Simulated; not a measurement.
# Sc2Al: single-point calculation

Sc2Al (slab, 12 atoms in the cell), computed with DFT PBEsol, scalar-relativistic, plane waves, PAW, no spin polarisation.

The structure derives from a Materials Project entry. It belongs to a series of runs on one base structure; here: vacuum: 22. Figures and captions count atoms from 1; the log counts them from 0 in places.

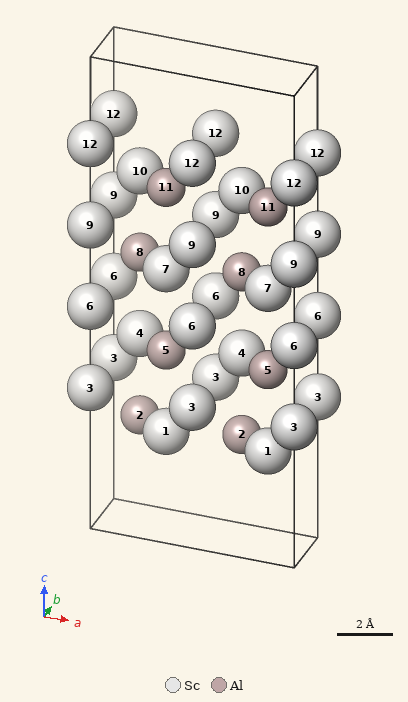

Figure 1. The structure (spheres-only view of the 2 × 1 repeat of the cell, with the vacuum cut short, seen slightly off an axis; atoms are numbered from 1 in the order of the input). An atom can appear more than once, as a periodic image.

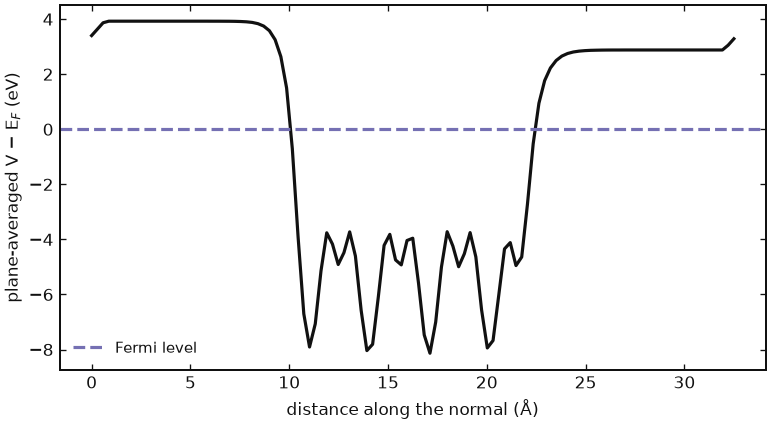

Figure 2. Plane average of the electrostatic potential energy of an electron across the cell, from the Fermi level. The vacuum level lies 2.88 eV above the Fermi level on the upper side and 3.93 eV on the lower.

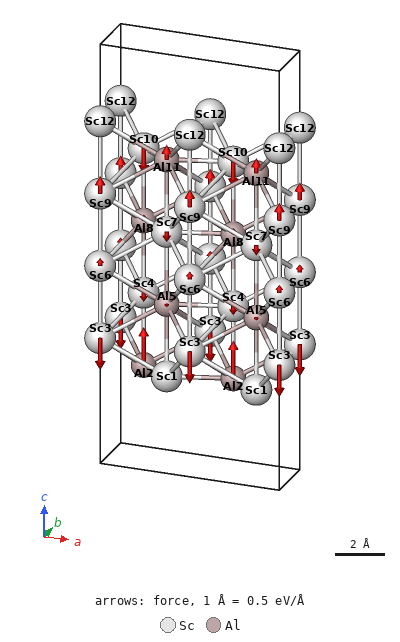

Figure 3. Forces on the atoms as red arrows (ball-and-stick view of the 2 × 1 repeat of the cell, with the vacuum cut short, seen slightly off an axis; atoms are numbered from 1 in the order of the input); the smallest are left out. The largest act on Al2 (0.80 eV/Å); Sc3 (0.68 eV/Å); Sc10 (0.55 eV/Å); Sc9 (0.37 eV/Å), among others. The geometry is not a stationary point of this energy.

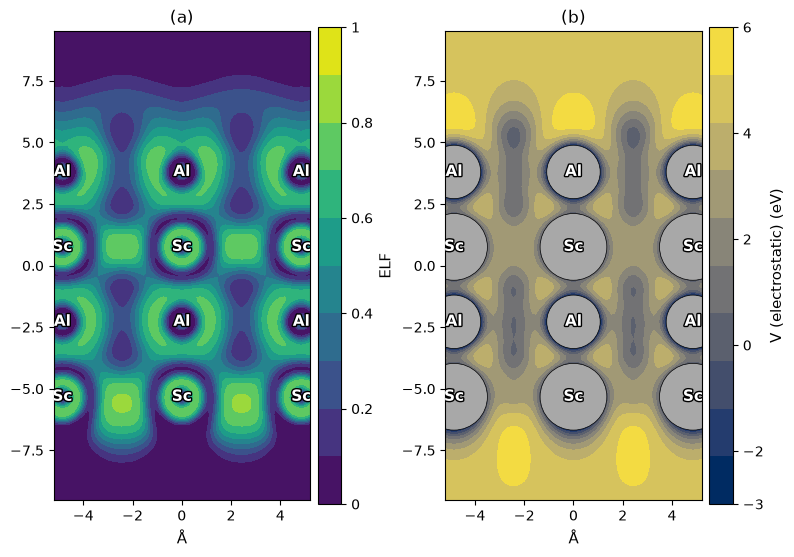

Figure 4. (a) ELF; (b) electrostatic potential energy of an electron on the (11̄0) plane of the calculation cell, a cut from vacuum to vacuum. Grey discs, where drawn, cover atomic cores. Atoms in the plane: Sc and Al. Sc–Al (3.04 Å): the ELF is about 0.40 at the midpoint, as expected for metallic bonding. The strong features right at Sc lie inside the PAW spheres (semicore, d or f shells) and say nothing about bonding. The plotted fields are those of the smooth pseudo-waves, so they aren't physical inside the PAW spheres.

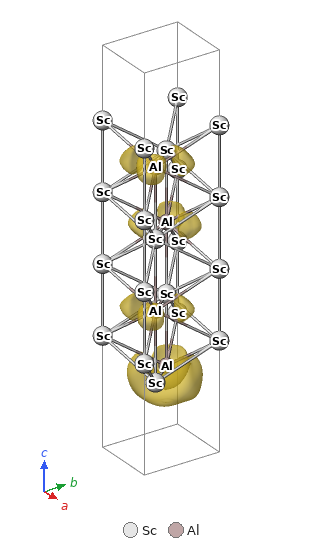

Figure 5. Isosurface of the ELF at 0.75 (yellow), seen slightly off an axis. Only the valence region is drawn (cores and ρ < 0.01 e/Å³ removed). Sticks mark near contacts. Profiles from the grid: Sc–Al (2.80 Å): the ELF is about 0.45 at the midpoint (metallic bonding. Sc–Sc (3.04 Å): the ELF is about 0.15 at the midpoint; no localised pair between them.

The input that produced these results follows, with the program's output.

## Input file
```yaml
crystal:
  lattice:
    - [4.8508989718, 0.0, 0.0]
    - [-2.4254494859, 4.2010017408, 0.0]
    - [0.0, 0.0, 32.6495398096]
  atoms:
    - { symbol: Sc, position: [0.6666666667, 0.3333333333, 0.3369113336] }
    - { symbol: Al, position: [0.3333333333, 0.6666666667, 0.3369113336] }
    - { symbol: Sc, position: [0.0, 0.0, 0.3835080955] }
    - { symbol: Sc, position: [0.3333333333, 0.6666666667, 0.4301048573] }
    - { symbol: Al, position: [0.6666666667, 0.3333333333, 0.4301048573] }
    - { symbol: Sc, position: [0.0, 0.0, 0.4767016191] }
    - { symbol: Sc, position: [0.6666666667, 0.3333333333, 0.5232983809] }
    - { symbol: Al, position: [0.3333333333, 0.6666666667, 0.5232983809] }
    - { symbol: Sc, position: [0.0, 0.0, 0.5698951427] }
    - { symbol: Sc, position: [0.3333333333, 0.6666666667, 0.6164919045] }
    - { symbol: Al, position: [0.6666666667, 0.3333333333, 0.6164919045] }
    - { symbol: Sc, position: [0.0, 0.0, 0.6630886664] }
basis:
  ecutwfc: 420
kpoints:
  mp_grid: { grid: [9, 9, 1] }
hamiltonian:
  xc: pbesol
scf:
  occupations: { method: gaussian, width: 0.1 }
output:
  forces: true
  stress: true
  eigenvalues: true
  write_density: true
  write_potential: true
  elf: true
  volumetric_format: npy
efield:
  axis: 3
  dipole_correction: true
  ramp_width: 0.04
```

Command:
```bash
dft run input.yaml --threads 1 --pin off --max-ram 2560MiB --backend cpu --events-out ev --progress --plain --runs-dir out
```

## Output
```
Engine: dft, x86_64-unknown-linux-gnu
Pseudopotentials: kind: paw
Pseudopotential: Sc, paw, valence charge 11, recommended cutoff 420 eV (normal), Sc.paw
Pseudopotential: Al, paw, valence charge 3, recommended cutoff 420 eV (normal), Al.paw
Functional definition: PBEsol
  exchange = pbesol_x
  correlation = pbesol_c
Crystal: 12 atoms, lattice volume = 665.353 Å³
Basis set: ecut = 420 eV, 12943 PW (Γ), exchange–correlation on 72×72×450 points (8 copies of the dense FFT grid, shifted against one another)
Bands: 62, of which v1, the nominal top of the filled ones, is band 50 counted from 1 (49 counted from 0)
Symmetry: 6 space group operations
Space group: P3m1 (ITA 156), of the structure as read, at distance tolerance 8.7e-5 Å
k-points: 12 of 81 (time reversal used)
Non-local potential: Sc, projectors of the file, l = 0: 3, l = 1: 2, l = 2: 3, l = 3: 1
Non-local potential: Al, projectors of the file, l = 0: 2, l = 1: 2, l = 2: 1
PAW form: soft (Blöchl's): semilocal exchange-correlation on the pseudo side does not see the compensation charge
PAW frozen core: Sc, regenerated for the run's functional, and the local potential with it (the file was generated under x = pbe(κ = 0.804, μ = 0.2195149727645171), c = pbe(β = 0.06672455060314922))
PAW frozen core: Al, regenerated for the run's functional, and the local potential with it (the file was generated under x = pbe(κ = 0.804, μ = 0.2195149727645171), c = pbe(β = 0.06672455060314922))
PAW one-centre angular grid: Sc, 590 points (default); XC on 64 Gauss nodes
PAW one-centre angular grid: Al, 110 points (default); XC on 64 Gauss nodes
Initial density: superposition of atomic densities (neutral atoms: chi_scale 0, normalization atom), corrected by the library's trained network
Initial wavefunctions: pseudopotential atomic-orbital guess
Functional: x = pbesol(κ = 0.804, μ = 0.12345679012345678), c = pbesol(β = 0.046)
SCF iter   1: F=—  HF=-18989.321996 eV  |F-HF|=—  |Δ(HF+E_count)|=         —  Δρ=5.48e-3  dr2=3.23e0  ethr=1.77e-3  p=0.111 e·Å  D=3.01e-2 V/Å  ΔV_dip=-0.98 eV  dr2_dipole=1.03e-1  V_vac-E_F(+/−)=3.06/4.05 eV  ⟨swp⟩=8.9  Hψ=3513  notcnv=0
efield: sawtooth ramp at fractional position 0.9800 (placed from the atoms, in the widest stretch of the axis that holds none; the zero of the levels goes with the place), width 0.0400; the density the first Hamiltonian is built on has a dipole p = 0.111 e·Å; the dipole correction subtracts the counter field D = 3.01e-2 V/Å, which shifts the + side's vacuum level by -0.98 eV against the − side's; the planar-averaged density in the ramp window peaks in size at 1.2e-6 e/Å³
preconditioner: auto → LDOS  [metal: Δε(μ)=0.017 eV  Ē_g=2.978 eV  σ=0.100 eV  W_gap=0.10  n_scr=98 (ndim 8)  ℏωp=8.6 eV  f_vac=0.553  D(μ)=19.97/eV (n_scr^D=138)  β→1.0]
SCF iter   2: F=—  HF=-18989.258169 eV  |F-HF|=—  |Δ(HF+E_count)|=   6.38e-2  Δρ=1.64e-3  dr2=1.18e-1  ethr=1.77e-3  p=0.120 e·Å  D=3.25e-2 V/Å  ΔV_dip=-1.06 eV  dr2_dipole=5.37e-2  V_vac-E_F(+/−)=2.95/4.01 eV  ⟨swp⟩=2.5  Hψ=955  notcnv=0  defer=31
SCF iter   3: F=—  HF=-18989.257209 eV  |F-HF|=—  |Δ(HF+E_count)|=   9.60e-4  Δρ=6.96e-4  dr2=2.32e-2  ethr=1.18e-4  p=0.114 e·Å  D=3.11e-2 V/Å  ΔV_dip=-1.01 eV  dr2_dipole=5.42e-3  V_vac-E_F(+/−)=2.92/3.94 eV  ⟨swp⟩=2.0  Hψ=942  notcnv=0  defer=31
SCF iter   4: F=—  HF=-18989.256822 eV  |F-HF|=—  |Δ(HF+E_count)|=   3.87e-4  Δρ=3.02e-4  dr2=1.25e-3  ethr=2.32e-5  p=0.116 e·Å  D=3.14e-2 V/Å  ΔV_dip=-1.03 eV  dr2_dipole=5.90e-5  V_vac-E_F(+/−)=2.90/3.93 eV  ⟨swp⟩=1.9  Hψ=868  notcnv=0  defer=31
SCF iter   5: F=—  HF=-18989.256721 eV  |F-HF|=—  |Δ(HF+E_count)|=   1.01e-4  Δρ=1.31e-4  dr2=2.86e-4  ethr=1.25e-6  p=0.116 e·Å  D=3.16e-2 V/Å  ΔV_dip=-1.03 eV  dr2_dipole=7.59e-7  V_vac-E_F(+/−)=2.89/3.92 eV  ⟨swp⟩=2.2  Hψ=1059  notcnv=0  defer=31
SCF iter   6: F=—  HF=-18989.256707 eV  |F-HF|=—  |Δ(HF+E_count)|=   1.43e-5  Δρ=5.89e-5  dr2=5.63e-5  ethr=2.86e-7  p=0.117 e·Å  D=3.18e-2 V/Å  ΔV_dip=-1.04 eV  dr2_dipole=1.68e-7  V_vac-E_F(+/−)=2.89/3.92 eV  ⟨swp⟩=2.2  Hψ=959  notcnv=0  defer=31
SCF iter   7: F=—  HF=-18989.256499 eV  |F-HF|=—  |Δ(HF+E_count)|=   2.07e-4  Δρ=1.48e-5  dr2=5.29e-6  ethr=5.63e-8  p=0.117 e·Å  D=3.19e-2 V/Å  ΔV_dip=-1.04 eV  dr2_dipole=8.79e-7  V_vac-E_F(+/−)=2.88/3.93 eV  ⟨swp⟩=2.0  Hψ=997  notcnv=0  defer=31
SCF iter   8: F=—  HF=-18989.256500 eV  |F-HF|=—  |Δ(HF+E_count)|=   3.67e-7  Δρ=4.77e-6  dr2=4.03e-7  ethr=5.29e-9  p=0.118 e·Å  D=3.20e-2 V/Å  ΔV_dip=-1.04 eV  dr2_dipole=9.06e-8  V_vac-E_F(+/−)=2.88/3.93 eV  ⟨swp⟩=2.2  Hψ=920  notcnv=0  defer=31
SCF iter   9: F=-18989.256500 eV  HF=-18989.256500 eV  |F-HF|=3.07e-8  |Δ(HF+E_count)|=   1.35e-7  Δρ=2.43e-6  dr2=8.07e-8  ethr=1.00e-10  p=0.118 e·Å  D=3.20e-2 V/Å  ΔV_dip=-1.04 eV  dr2_dipole=4.29e-9  V_vac-E_F(+/−)=2.88/3.93 eV  ⟨swp⟩=27.0  Hψ=6219  notcnv=0
SCF 1 converged in 9 iterations: F = -18989.256500 eV  dr2 = 8.07e-8
  greatest PAW one-centre occupation: 0.998 electrons in one spin orbital (limit 2), on the Sc atom at site 9 (counted from 0), in its partial waves of l = 0
WARN: The input density's exchange-correlation potential varies sharply where the density is thin. Do not read a vacuum level from v_tot or v_xc, or from such a field of the output density. On a cell that repeats whose density bears no net charge and no dipole along the vacuum's axis use v_es (v_loc + v_h of the components); under efield.dipole_correction with no amplitude use v_es + v_field, which holds any external_charges[].barrier, or the levels of the report's work_function block, which leave it out; under a non-zero efield.amplitude the vacuum is tilted and has no level; on a cell that repeats and bears such a dipole with no correction it is tilted too, and efield.dipole_correction with no amplitude gives each side of its ramp a level where efield: is served; in a cell that repeats whose density bears a net charge (total_charge, or a fill off its count) it is curved and has none; of a slab under crystal.periodic whose density bears no net charge use v_es, which has a level on each side, short of where the two are joined; of another it falls or rises all the way out and has none; of a slab beside external_charges read slab_vacuum_level instead, which it has where they leave it neutral. The grid or the basis barely resolves most such structure, and the values can differ between equally converged runs; as a rule a tighter scf.convergence.dr2_threshold does not remove it. Where the density itself ripples (under the LDA too) a higher basis.ecutwfc lessens it. The files hold the spikes' plane waves up to the density's cutoff. Files: v_tot and the like, and their columns of v_z.tsv (output.write_potential); v_xc and the like, and their columns of v_comp_z.tsv (output.write_potential_components); where files of the output density stand in their place, no point of their own thin density is over the threshold below, and this is of outcome.potential() and, of a run that writes arrays (npy), the arrays of these names. Measured: with its Gaussian average of σ = 0.25 Å subtracted twice, the exchange-correlation potential is over 0.1 eV at 18 of the grid points where the equally averaged density (valence and model cores) is under 1e-3 e/Å³, and 0.180 eV at the most among them, at an averaged density of 1.9e-7 e/Å³. See output.write_potential in the manual, Limitations
SCF converged after 9 iterations
Free energy (F): -18989.256500 eV
Harris-Foulkes:  -18989.256500 eV  (|F-HF|=3.07e-8)
Internal energy: -18989.159623 eV  (E = F + TS)
E sigma→0 (E₀):  -18989.208062 eV
Entropy (-TS):   -0.096877 eV (-8.073 meV/atom)
Fermi energy:    1.412669 eV
Dipole field:    D = 0.032024 V/Å  (p = 0.117750 e·Å, saw-weighted, corrected)
Work function:   Φ+ = 2.8805 eV   Φ− = 3.9261 eV
Levels:          The Fermi level and band energies are counted from a zero that moves with the ramp; work functions are not
--- Per-component energies (eV) ---
  E_band       = -2072.140639
  E_kinetic    = 2170.925284
  E_local      = -102504.379597  (includes V_loc(G=0)·N_el)
  E_nonlocal   = 718.491139
  E_hartree    = 49812.116810
  E_xc         = -978.994955
  E_vxc        = -1137.895100  (∫ρ·V_xc dr)
  E_paw        = -9276.693306  (= ΣΔE_a)
  E_vpaw       = -943.799081  (= ΣTr[D̂ρ^β])
  E_aug_tail   = 0.000071  (compensation charges beyond the density's cutoff)
  E_efield     = 0.001885  (sawtooth field / dipole correction)
  E_vefield    = 0.296088  (∫n·V_field dr)
  E_ewald      = 41068.264288
  E_core_change = 1.108756  (= ΣΔE_core)
  E_smearing   = -0.096877  (= −TS)
  E_closure    = 0.000000  (closes the sum)
  Σ components = -18989.256500   (vs F -18989.256500, Δ=0.00e0)
--- Forces (eV/Å), atoms counted from 1 ---
  atom   1  Sc     0.00000000     0.00000000    -0.03901412
  atom   2  Al     0.00000000    -0.00000000     0.79777017
  atom   3  Sc    -0.00000000     0.00000000    -0.67755489
  atom   4  Sc    -0.00000000     0.00000000    -0.19200066
  atom   5  Al     0.00000000     0.00000000    -0.06161458
  atom   6  Sc     0.00000000     0.00000000     0.16449638
  atom   7  Sc    -0.00000000    -0.00000000    -0.21670851
  atom   8  Al     0.00000000    -0.00000000     0.12712776
  atom   9  Sc     0.00000000    -0.00000000     0.37076698
  atom  10  Sc    -0.00000000     0.00000000    -0.54831518
  atom  11  Al     0.00000000     0.00000000     0.31570297
  atom  12  Sc     0.00000000    -0.00000000    -0.04074098
  max |Σ_I F_I| component: 8.47e-5 eV/Å
--- Stress (GPa, compression-positive) ---
       -0.763826       0.000000       0.000000
        0.000000      -0.763826       0.000000
        0.000000       0.000000      -0.321032
  P = ⅓ Tr σ = -0.6162 GPa (-6.162 kbar)
--- Band table (eV; the first three rows and the last of 12) ---
  k-point 0: bands = ["-48.6863", "-48.1351", "-47.9483", "-47.7581", "-47.7468", "-47.6977", "-47.6799", "-47.6641", "-27.4733", "-27.3676", "-27.3676", "-26.9465", "-26.8520", "-26.8520", "-26.6962", "-26.6802", "-26.6802", "-26.5773", "-26.5773", "-26.5283", "-26.5283", "-26.5194", "-26.4825", "-26.4748", "-26.4748", "-26.4094", "-26.4009", "-26.4009", "-26.3780", "-26.3577", "-26.3577", "-26.2785", "-5.5399", "-4.9204", "-4.0320", "-3.1698", "-1.0179", "-0.3258", "-0.3258", "-0.2319", "-0.0992", "-0.0992", "0.2896", "0.2896", "0.5769", "0.7690", "0.7690", "0.8667", "1.2941", "1.2941", "1.4130", "1.4130", "1.4882", "1.4882", "1.6567", "1.6567", "1.8875", "1.9659", "3.1915", "3.2730", "3.3433", "3.3433"]
  k-point 1: bands = ["-48.6862", "-48.1348", "-47.9483", "-47.7569", "-47.7461", "-47.6974", "-47.6808", "-47.6656", "-27.4738", "-27.3681", "-27.3680", "-26.9479", "-26.8537", "-26.8528", "-26.7042", "-26.6804", "-26.6739", "-26.5811", "-26.5797", "-26.5348", "-26.5297", "-26.5208", "-26.4898", "-26.4732", "-26.4588", "-26.4250", "-26.3988", "-26.3950", "-26.3693", "-26.3549", "-26.3541", "-26.2783", "-5.4288", "-4.8172", "-3.9469", "-3.1319", "-0.9873", "-0.5787", "-0.2973", "-0.2558", "-0.0367", "0.0004", "0.0931", "0.3428", "0.4306", "0.6496", "0.8151", "1.0327", "1.2450", "1.3283", "1.3375", "1.4385", "1.4774", "1.5250", "1.6410", "1.6914", "1.9949", "2.1323", "3.1616", "3.2262", "3.3165", "3.3321"]
  k-point 2: bands = ["-48.6861", "-48.1342", "-47.9484", "-47.7539", "-47.7440", "-47.6964", "-47.6834", "-47.6696", "-27.4749", "-27.3692", "-27.3689", "-26.9515", "-26.8578", "-26.8553", "-26.7132", "-26.6810", "-26.6699", "-26.5898", "-26.5842", "-26.5465", "-26.5329", "-26.5257", "-26.4925", "-26.4697", "-26.4464", "-26.4337", "-26.3968", "-26.3936", "-26.3533", "-26.3479", "-26.3428", "-26.2784", "-5.1065", "-4.5195", "-3.7100", "-3.0482", "-1.0048", "-0.9462", "-0.5590", "-0.4579", "-0.0581", "0.0232", "0.1356", "0.3482", "0.4840", "0.6327", "0.9385", "0.9895", "1.1731", "1.2731", "1.4241", "1.4507", "1.5205", "1.6308", "1.7715", "1.7967", "2.2016", "2.4057", "3.0343", "3.0596", "3.1599", "3.1858"]
  k-point 11: bands = ["-48.6857", "-48.1328", "-47.9485", "-47.7477", "-47.7356", "-47.6925", "-47.6863", "-47.6862", "-27.4774", "-27.3739", "-27.3696", "-26.9599", "-26.8727", "-26.8564", "-26.7156", "-26.7080", "-26.6547", "-26.6169", "-26.5750", "-26.5709", "-26.5539", "-26.5288", "-26.5019", "-26.4606", "-26.4427", "-26.4307", "-26.3890", "-26.3752", "-26.3529", "-26.3194", "-26.3095", "-26.2853", "-3.5228", "-3.4815", "-3.2884", "-2.9038", "-1.7142", "-1.2407", "-1.1690", "-1.1261", "-0.7183", "-0.3808", "-0.3194", "0.5363", "0.5753", "0.6098", "0.8943", "1.1928", "1.3196", "1.5148", "1.6397", "1.6855", "1.7394", "1.9609", "2.0436", "2.0608", "2.3488", "2.5184", "2.5846", "2.7513", "2.7549", "2.7690"]
```

## Results in brief

```json
{"quantity": "outcome", "value": "converged"}
{"quantity": "electrons treated", "value": "100"}
{"quantity": "free energy", "value": "−18989.2565 eV"}
{"quantity": "work function, top face", "value": "2.88 eV"}
{"quantity": "work function, bottom face", "value": "3.93 eV"}
{"quantity": "Fermi energy", "value": "1.413 eV"}
{"quantity": "gap on the k-point mesh", "value": "none (metallic)"}
{"quantity": "work function (upper face)", "value": "2.88 eV"}
{"quantity": "largest force (length of the vector)", "value": "0.798 eV/Å"}
{"quantity": "hardware", "value": "1 thread of Intel Xeon @ 2.50GHz (Skylake/Cascade Lake), 189 GiB of memory available, shared host"}
{"quantity": "wall time", "value": "1.8 min"}
{"quantity": "peak memory", "value": "0.91 GiB"}
```

## Remarks

Warnings of the run: the exchange-correlation potential is rough where the density is thin.
